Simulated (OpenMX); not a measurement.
# Energy of KF along an even scaling of the cell

System: KF (Pm-3m, 2 atoms in the cell).
Method: Kohn-Sham DFT of a periodic cell, PBE, OpenMX 2013 PBE set, no spin polarisation (OpenMX 3.8.5).

The 7 runs differ only in the geometry, by an even scaling of the cell at fixed fractional positions. The structure derives from a Materials Project entry.

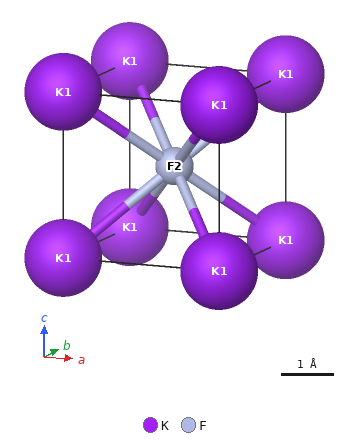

Figure 1. The structure of run 4 (ball-and-stick view of the cell of the calculation, seen slightly off an axis; atoms are numbered from 1 in the order of the input).

### Input of run 4
```
System.CurrrentDirectory             ./
System.Name                          KF
DATA.PATH                            ./DFT_DATA13
level.of.stdout                      1
level.of.fileout                     0
Species.Number                       2
<Definition.of.Atomic.Species
  K   K10.0-s3p2d1           K_PBE13
  F   F6.0-s2p2d1            F_PBE13
Definition.of.Atomic.Species>

Atoms.Number                         2
Atoms.SpeciesAndCoordinates.Unit     FRAC
<Atoms.SpeciesAndCoordinates
    1  K     0.0000000000    0.0000000000    0.0000000000   4.500  4.500
    2  F     0.5000000000    0.5000000000    0.5000000000   3.500  3.500
Atoms.SpeciesAndCoordinates>

Atoms.UnitVectors.Unit               Ang
<Atoms.UnitVectors
     3.2589550000    0.0000000000    0.0000000000
     0.0000000000    3.2589550000    0.0000000000
     0.0000000000    0.0000000000    3.2589550000
Atoms.UnitVectors>

scf.XcType                           GGA-PBE
scf.SpinPolarization                 off
scf.ElectronicTemperature            580.226
scf.energycutoff                     350.0
scf.maxIter                          100
scf.EigenvalueSolver                 band
scf.Kgrid                            9 9 9
scf.Mixing.Type                      rmm-diisk
scf.Init.Mixing.Weight               0.05
scf.Min.Mixing.Weight                0.001
scf.Max.Mixing.Weight                0.3
scf.Mixing.History                   25
scf.Mixing.StartPulay                8
scf.criterion                        1.0e-8
scf.stress.tensor                    on
MD.Type                              nomd
```

Command:
```bash
openmx KF.dat -nt 1 > KF.std
```

Lattice vectors (Å) and fractional positions of run 4:
```
   3.258955    0.000000    0.000000
   0.000000    3.258955    0.000000
   0.000000    0.000000    3.258955
K   0.000000  0.000000  0.000000
F   0.500000  0.500000  0.500000
```

Run 6 has the same physical settings and fractional positions; its lattice vectors (Å) are:
```
   3.301841    0.000000    0.000000
   0.000000    3.301841    0.000000
   0.000000    0.000000    3.301841
```

### Results, with one run withheld

```csv
run,volume per atom (Å³),"free energy per atom, from the lowest run given (meV)",gap on the mesh (eV)
1,16.268,6.18,6.70
2,16.614,2.37,6.54
3,16.960,0.39,6.38
4,17.306,0.00,6.24
5,17.652,1.00,6.10
6,17.999,?,?
7,18.345,6.50,5.85
```

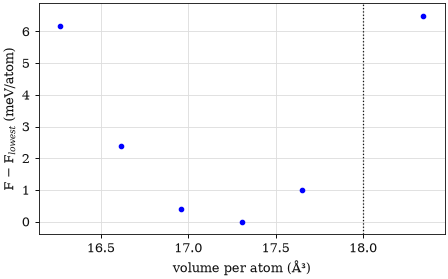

Figure 2. Free energy per atom of the runs given; the dotted line marks run 6.

Estimate the energy of run 6 from the others.

A cubic polynomial in V^(−2/3) (the Birch–Murnaghan form), fitted to the 6 runs given, misses them by under 0.01 meV per atom. With x = V^(−2/3) − 0.15026 Å⁻², it reads F = −0.02337 + 113.46 x + 1.7895e+05 x² + 1.0507e+06 x³ (meV per atom). At run 6 it gives 3.22 meV per atom, and the run itself gives 3.18. The fit has its minimum at 17.223 Å³ per atom, where V d²F/dV² gives 33.1 GPa: the bulk modulus at this level, since symmetry fixes the shape and the positions. The gap on the mesh goes, without turning, from 6.70 eV in run 1 to 5.85 eV in run 7; run 6 has 5.97 eV. These are gaps of this functional on this mesh, which can miss the band edges; they aren't the measured gap.

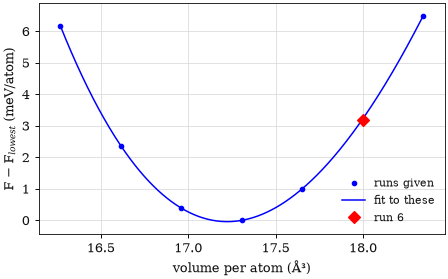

Figure 3. The fit and the withheld run.

### Some lines of the output (run 6)
```
[...]
  Cell_Volume =    242.920931501612 (Bohr^3)
        Total energy (Hartree) at MD = 1
   kloop=0
   kloop=1
   kloop=364
```

Notes: With a small basis of atomic orbitals these values can differ much from converged plane-wave results.

Timing: 7 timed runs behind this (PBE single point; inputs of 2 atoms) took 1.8 to 2.3 min of wall time each (median 2.2 min), on one thread of Arm Neoverse V1. The hosts were shared, so the times are rough.
